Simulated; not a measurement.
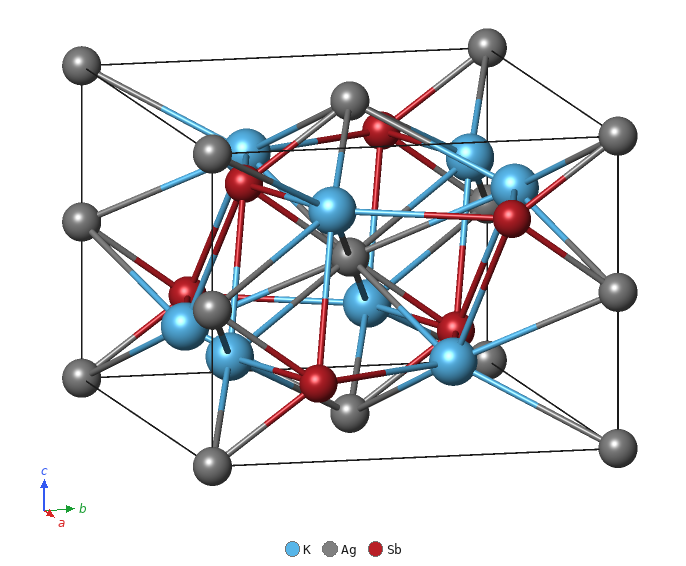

The figure gives a ball-and-stick picture of the atoms, viewed slightly off an axis. The conventional unit cell is outlined; an atom on or near a face, edge or corner is repeated at each equivalent position. Cell: a = 10.57 Å, b = 8.39 Å, c = 6.36 Å, α = 90.00°, β = 90.00°, γ = 90.00°.

The structure was taken from a structure as deposited in the Crystallography Open Database, scaled to 103.8 % of the listed volume. The atoms were relaxed in a fixed cell with the program, DFT, PAW plane waves, r2SCAN.

Question: Explain the picture.

Answer: Formula: K2AgSb. It belongs to space group Cmcm (No. 63) and has a base-centred orthorhombic lattice. With Z = 4, the cell contains 8 K, 4 Ag, 4 Sb. Sb is linked to eight K and two Ag (about 3.6 to 3.7 Å to K, 2.7 Å to Ag). Not all metal-metal contacts are counted. With all bonds counted the structure is a three-dimensional framework. Leaving out the bonds to K, what remains is AgSb chains along [001].

All computed values are from the program, DFT, PAW plane waves, r2SCAN. Settings: plane waves to 500 eV, k-points about 0.25 Å⁻¹ apart, Gaussian smearing of 0.041 eV, no spin polarisation.

Question: What does the calculation say: metal or gapped?

Answer: A semiconductor at this level, with a gap of 1.42 eV on the k-mesh.

Question: What does a Bader analysis give?

Answer: K +0.76 e; Ag -0.34 e; Sb -1.18 e.

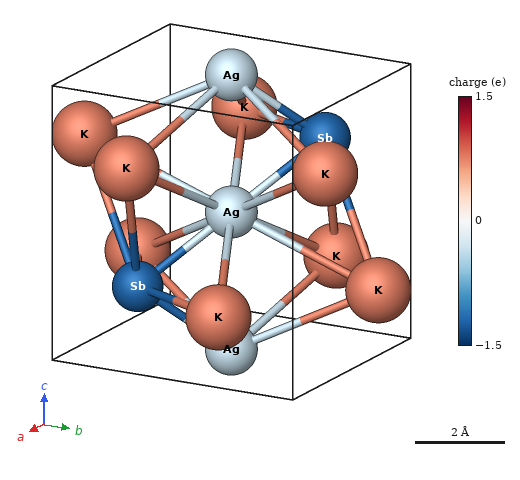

The atoms coloured by those charges. The run's cell of 8 atoms is drawn, so axes and origin can differ from the first picture.

Question: Is the structure in equilibrium?

Answer: No. All forces vanish to within 0.01 eV/Å. The pressure is -0.5 GPa, so the cell would contract.

Cost: the run behind this (8 atoms in its input) took 3.4 min of wall time on 2 threads of Intel Xeon Platinum 8488C (Sapphire Rapids). Launch command: `dft run input.yaml --threads 2 --pin off --max-ram 3584MiB --backend cpu --events-out ev --progress --plain --runs-dir out`. The host was shared, so the time is rough. The program was a development build.
